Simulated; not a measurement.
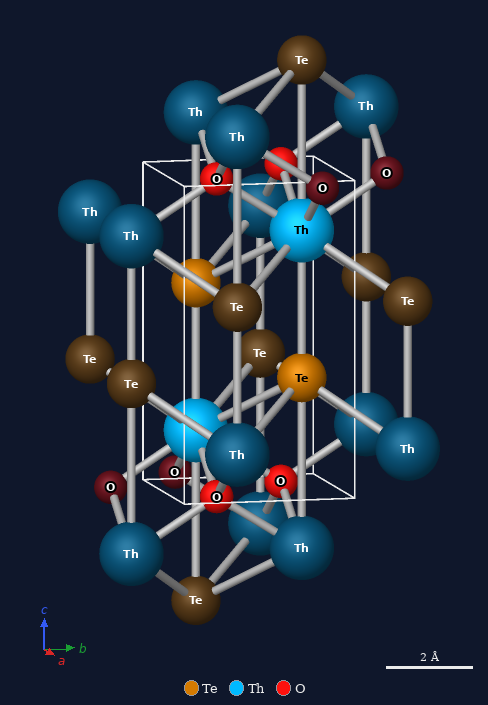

An orthographic ball-and-stick view of the structure, slightly off an axis. Lines trace the edges of the simulation cell. The bonded neighbours beyond the faces are included, in fainter colours.

```yaml
crystal:
  lattice:
    - [4.10850, 0.00000, 0.00000]
    - [0.00000, 4.10850, 0.00000]
    - [0.00000, 0.00000, 7.52229]
  atoms:
    - { symbol: Te, position: [0.25000, 0.25000, 0.63480] }
    - { symbol: Te, position: [0.75000, 0.75000, 0.36520] }
    - { symbol: Th, position: [0.25000, 0.25000, 0.17081] }
    - { symbol: Th, position: [0.75000, 0.75000, 0.82919] }
    - { symbol: O, position: [0.75000, 0.25000, 0.00000] }
    - { symbol: O, position: [0.25000, 0.75000, 0.00000] }
```

Calculation details: DFT, PAW plane waves, r2SCAN; a cutoff energy of 500 eV, a 6×6×4 mesh of k-points, tetrahedron occupations, no spin polarisation.

Give the Bader charge of each element.

Answer. Th +2.41 e; Te -1.03 e; O -1.38 e.

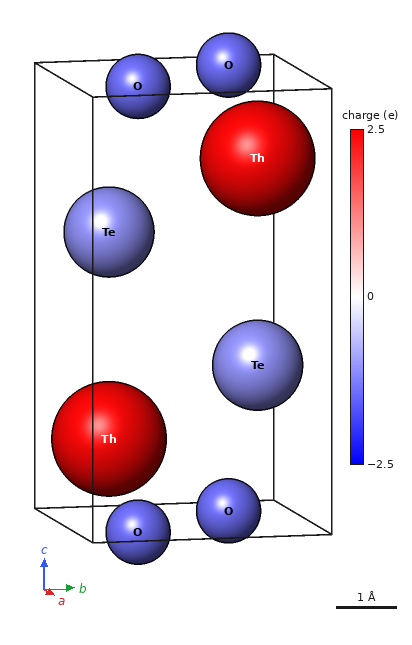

The atoms coloured by those charges.

Note that this is a structure as deposited in the Crystallography Open Database, scaled to 98.6 % of the listed volume, and that it hasn't been relaxed. It was run through an electronic-structure code as a DFT input.

Time and hardware: the run behind this (6 atoms in its input) took 64 s of wall time on one thread (processor not recorded). The program was a development build.
